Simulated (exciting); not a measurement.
## Energy of Nd along an even scaling of the cell

System: Nd (Fm-3m, 1 atom in the cell).
Method: Kohn-Sham DFT of a periodic cell, PBEsol, all-electron LAPW+lo, shipped species files, spin-polarised (exciting sodium).

The 7 runs differ only in the geometry, by an even scaling of the cell at fixed fractional positions. The structure derives from a Materials Project entry.

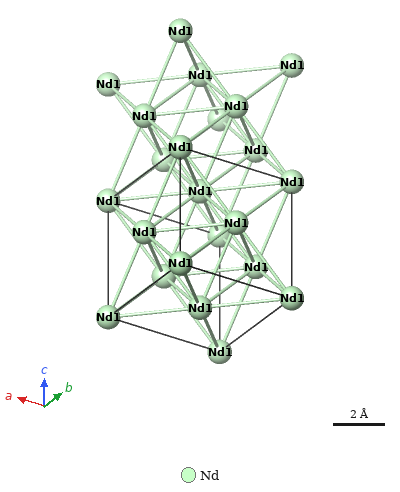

Figure 1. The structure of run 4 (ball-and-stick view of the cell 4 times as large as that of the calculation, set on its symmetry axes, repeated 1 × 1 × 2, seen at an oblique angle; atoms are numbered from 1 in the order of the input).

**Input of run 4**
```
<input>
  <title>Nd</title>
  <structure speciespath="./" tshift="false">
    <crystal scale="1">
      <basevect>0.000000000000 4.922586228449 4.922586228449</basevect>
      <basevect>4.922586228449 0.000000000000 4.922586228449</basevect>
      <basevect>4.922586228449 4.922586228449 0.000000000000</basevect>
    </crystal>
    <species speciesfile="Nd.xml" rmt="2.3">
      <atom coord="0.000000000000 0.000000000000 0.000000000000" bfcmt="0 0 -8"/>
    </species>
  </structure>
  <groundstate do="fromscratch" ngridk="9 9 9" rgkmax="9.5" gmaxvr="14" lmaxapw="10" lmaxmat="10" lmaxvr="8" xctype="GGA_PBE_SOL" stype="Fermi Dirac" swidth="0.00183747" nempty="22" ValenceRelativity="iora*" epsengy="1e-05" epspot="1e-05" maxscl="90" tforce="true" outputlevel="normal">
    <spin reducebf="0.5"/>
  </groundstate>
</input>
```

Command:
```bash
OMP_NUM_THREADS=1 exciting_smp
```

Lattice vectors (Å) and fractional positions of run 4:
```
   0.000000    2.604920    2.604920
   2.604920    0.000000    2.604920
   2.604920    2.604920    0.000000
Nd  0.000000  0.000000  0.000000
```

Run 2 has the same physical settings and fractional positions; its lattice vectors (Å) are:
```
   0.000000    2.569715    2.569715
   2.569715    0.000000    2.569715
   2.569715    2.569715    0.000000
```

**Results, with one run withheld**

```tsv
run	volume per atom (Å³)	free energy per atom, from the lowest run given (meV)
1	33.231	0.00
2	33.938	?
3	34.645	25.69
4	35.352	36.59
5	36.059	51.44
6	36.766	64.45
7	37.473	78.91
```

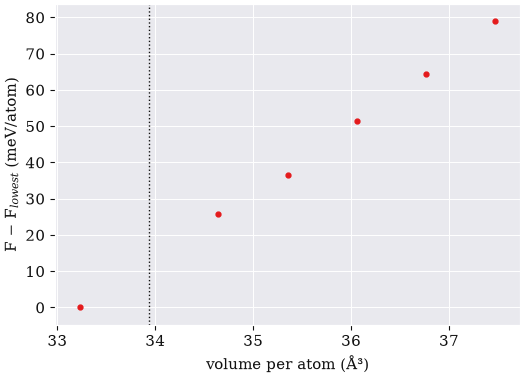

Figure 2. Free energy per atom of the runs given; the dotted line marks run 2.

Estimate the energy of run 2 from the others.

A cubic polynomial in V^(−2/3) (the Birch–Murnaghan form), fitted to the 6 runs given, misses them by at most 1.12 meV per atom. With x = V^(−2/3) − 0.09251 Å⁻², it reads F = 41.128 − 10531 x + 3.0947e+05 x² − 2.6336e+07 x³ (meV per atom). At run 2 it gives 12.65 meV per atom, and the run itself gives 11.95. The fit has no minimum inside this range.

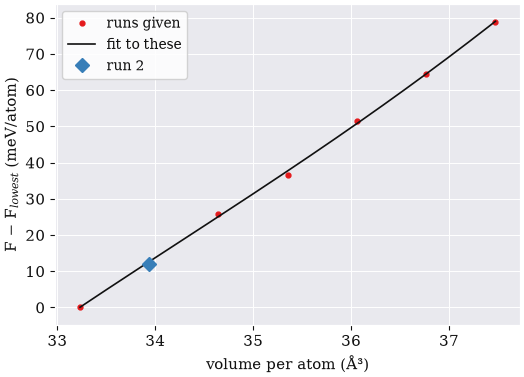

Figure 3. The fit and the withheld run.

**Some lines of the output (run 2)**
```
[...]
 Absolute change in total energy   (target) :  0.580251E-04  ( 0.100000E-04)
 Total energy                               :     -9626.55139043
 Fermi energy                               :         0.33086688
 DOS at Fermi energy (states/Ha/cell)       :       164.49105432
 Absolute change in total energy   (target) :  0.235815E-04  ( 0.100000E-04)
 Total energy                               :     -9626.55139690
 DOS at Fermi energy (states/Ha/cell)       :       164.49106544
 Absolute change in total energy   (target) :  0.646597E-05  ( 0.100000E-04)
 Total energy                               :     -9626.55139974
 Fermi energy                               :         0.33086687
 DOS at Fermi energy (states/Ha/cell)       :       164.49108734
 Absolute change in total energy   (target) :  0.284008E-05  ( 0.100000E-04)
 Total energy                               :     -9626.55141686
 DOS at Fermi energy (states/Ha/cell)       :       164.49103827
```

Notes: Points of doubt noted for this run: forces with spin.

Wall-clock times: PBEsol equation of state (6 runs), 1.7 to 2.5 min each; PBEsol single point, 2.4 min. They ran on one thread of Arm Neoverse V2. The times give a sense of scale, and aren't a controlled comparison. The hosts were shared, so the times are rough.
